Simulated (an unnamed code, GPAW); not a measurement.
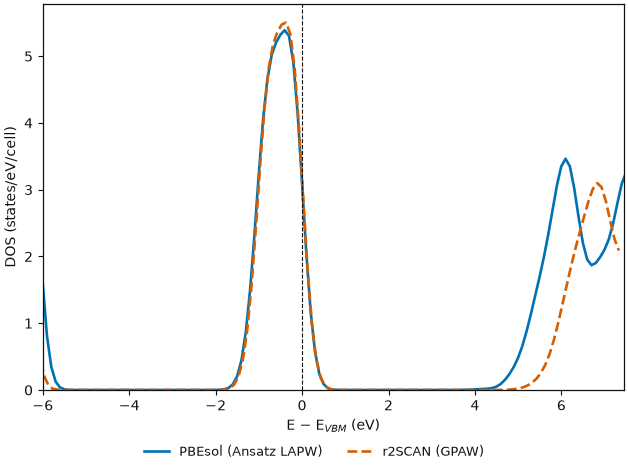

Total densities of states of CsCl-type CsBr, space group Pm-3m, 2 atoms in the cell (cubic a = 4.326 Å), by two methods on the same cell. The DOS curves are built from the levels of the k mesh with Gaussians 0.55 eV wide, which also blur the band edges; ripples of that width can come from the mesh. Each is counted from its own valence-band top.

### How do the methods compare?

PBEsol (unnamed-code LAPW) gives a gap of 4.23 eV and r2SCAN (GPAW) gives a gap of 5.18 eV.

Settings. PBEsol (unnamed-code LAPW): all-electron LAPW, no spin polarisation, no spin-orbit coupling, 6×6×6 k mesh, Fermi-Dirac smearing of 0.05 eV (unnamed code). r2SCAN (GPAW): GPAW PAW data sets (gpaw-data 1.2.1), no spin polarisation, no spin-orbit coupling, 6×6×6 k mesh, 600 eV cutoff, Fermi-Dirac smearing of 0.05 eV (GPAW 26.7.0).

Gaps are the smallest over all k points computed. The two runs differ in program as well. Spin-orbit coupling is left out, which matters for Cs and Br. LDA, GGA and most meta-GGA functionals understate gaps. r2SCAN (GPAW): the PAW data sets were made with another functional.

Wall-clock times with 2 atoms in the input: PBEsol band structure in the unnamed code, 6.5 s on one thread of Intel Xeon at 2.7 GHz. Each time covers all that its run computed. The hosts were shared, so the times are rough. The unnamed code was a development build.
